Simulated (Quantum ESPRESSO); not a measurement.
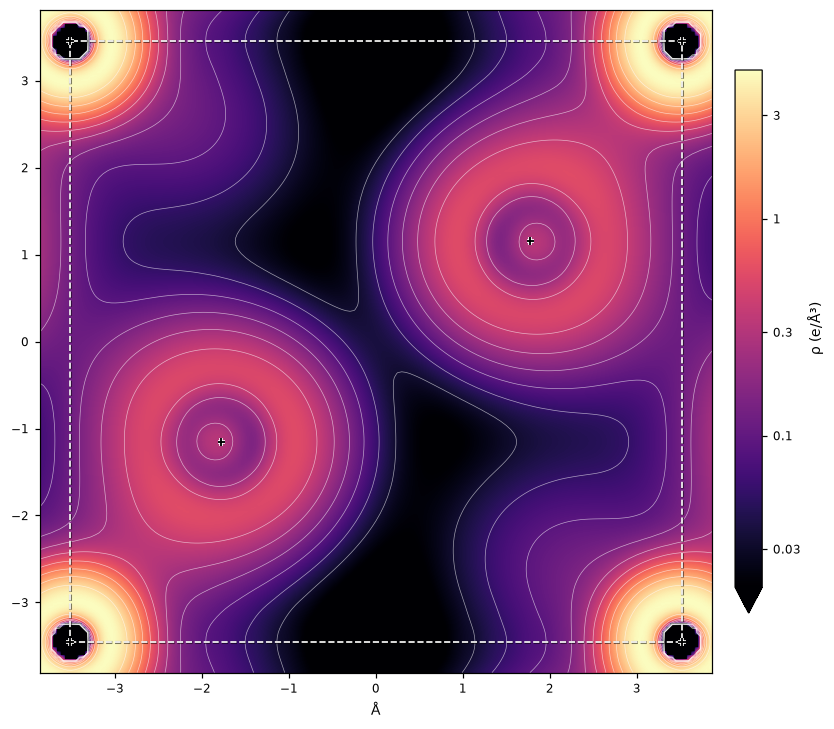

The valence charge density (pseudo) on a plane through atoms (crosses mark nuclei in the plane).

Computed with Kohn-Sham DFT of a periodic cell, PBEsol, GBRV 1.5 PBEsol in Quantum ESPRESSO 7.5.

Candidates:
A. BN, a = 2.50 Å, b = 2.50 Å, c = 6.64 Å, α = 90.00°, β = 90.00°, γ = 120.00°. Space group P6₃/mmc; computed pressure about 3 GPa in this cell.
B. HfTe$_{2}$, a = 3.99 Å, b = 3.99 Å, c = 7.03 Å, α = 90.00°, β = 90.00°, γ = 120.00°. Space group P-3m1; a cell that goes back to a database of computed crystals (as listed there, or changed since), not necessarily the ambient phase; computed pressure about −2 GPa in this cell.
C. TiTe$_{2}$, a = 3.78 Å, b = 3.78 Å, c = 6.50 Å, α = 90.00°, β = 90.00°, γ = 120.00°. Space group P-3m1; computed pressure about −2 GPa in this cell.

Which candidate gave the map?

Answer. Candidate B: HfTe$_{2}$ on the (110) plane of the conventional cell, which holds Hf and Te. Hf–Te (2.89 Å): ρ at the midpoint is about 0.35 e/Å³.

Cost: 3 timed runs behind this (PBEsol single point; inputs of 3 to 4 atoms) needed 13 to 61 s of wall time each, on 2 MPI ranks of various AMD EPYC, Arm Neoverse and Intel Xeon processors. The hosts were shared, so the times are rough.
